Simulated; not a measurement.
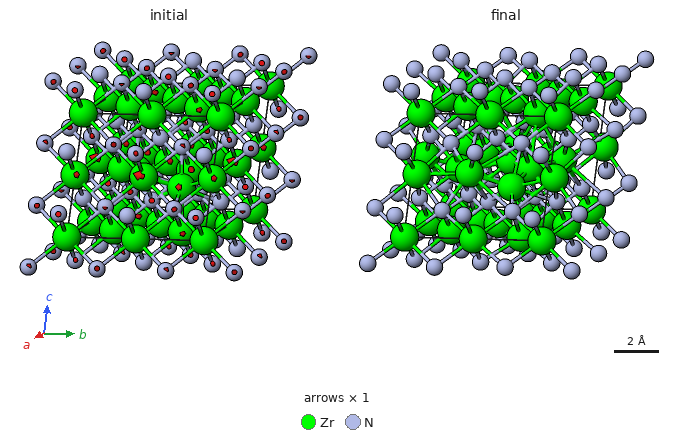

The structure of a defect cell of composition Zr9N8 before (left) and after (right) a relaxation, at one scale. The red arrows give the displacements, at their true length.

Style: ball-and-stick. Shown: the larger cell on standard axes (2 times the calculation's cell) (origin shifted), slightly off an axis.

Case: Zr interstitial, charge +0, atoms relaxed.

Method: DFT PBE, scalar-relativistic, plane waves, PAW.

The input:
```yaml
crystal:
  lattice:
    - [0.0, 4.5945978683, -4.5945978683]
    - [4.5945978683, 4.5945978683, 0.0]
    - [4.5945978683, 0.0, -4.5945978683]
  atoms:
    - { symbol: Zr, position: [0.25, 0.75, 0.25] }
    - { symbol: Zr, position: [0.25, 0.25, 0.25] }
    - { symbol: Zr, position: [0.75, 0.75, 0.25] }
    - { symbol: Zr, position: [0.75, 0.25, 0.25] }
    - { symbol: Zr, position: [0.25, 0.75, 0.75] }
    - { symbol: Zr, position: [0.25, 0.25, 0.75] }
    - { symbol: Zr, position: [0.75, 0.75, 0.75] }
    - { symbol: Zr, position: [0.75, 0.25, 0.75] }
    - { symbol: "N", position: [0.5, 0.5, 0.0] }
    - { symbol: "N", position: [0.5, 0.0, 0.0] }
    - { symbol: "N", position: [1.0, 0.5, 0.0] }
    - { symbol: "N", position: [1.0, 0.0, 0.0] }
    - { symbol: "N", position: [0.5, 0.5, 0.5] }
    - { symbol: "N", position: [0.5, 0.0, 0.5] }
    - { symbol: "N", position: [1.0, 0.5, 0.5] }
    - { symbol: "N", position: [1.0, 0.0, 0.5] }
    - { symbol: Zr, position: [0.8706362128, 0.3913068482, 0.8823413045] }
basis:
  ecutwfc: 420
  xc_grid: 2
kpoints:
  mp_grid: { grid: [4, 4, 4], shift: [0.0, 0.0, 0.0] }
hamiltonian:
  xc: pbe
scf:
  occupations: { method: gaussian, width: 0.1 }
output:
  forces: true
  stress: false
  eigenvalues: true
relax:
  adjacent_minimum: "off"
  f_tol: 0.02
  max_steps: 60
```

Launched with:
```bash
dft run input.yaml --threads 4 --pin off --max-ram 8192MiB --backend cpu --events-out ev --progress --plain --runs-dir out
```

What changed between the two?

Zr7 moves most: 0.58 Å along [1 −2 1]. Largest moves by element: Zr 0.58 Å, N 0.20 Å. The cell doesn't change. Among the contacts that change: Zr4–Zr7 3.249 → 3.987 Å, Zr4–Zr7 (another image) 3.249 → 2.532 Å, Zr7–N11 2.297 → 2.851 Å, Zr4–Zr17 1.954 → 2.414 Å. New near contacts form: Zr4–Zr7 (3.25 → 2.53 Å), Zr6–Zr7 (3.25 → 2.53 Å), Zr7–Zr8 (3.25 → 2.53 Å). Among the angles between lasting bonds that change: Zr4–N14–Zr7 90.0° → 70.5°, Zr6–N14–Zr7 90.0° → 70.5°, Zr2–N14–Zr7 180.0° → 161.1°. After 10 accepted moves (12 points after the start) the energy has fallen by 13.988 eV per cell of the calculation. Largest force component: 14 eV/Å at the start, 0.018 eV/Å at the end. The line search rejected the trial steps at points 7, 11 of the run, counted from 0.

Limits of the set-up: the periodic images lie only 6.5 Å apart, so the values are limited by the cell's size.

A run of the PBE relaxation behind this (17 atoms in its input) took 2.5 min of wall time on 4 threads of Intel Xeon Platinum 8488C (Sapphire Rapids), with a peak memory of 1.1 GiB. The host was shared, so the time is rough. The program was a development build.
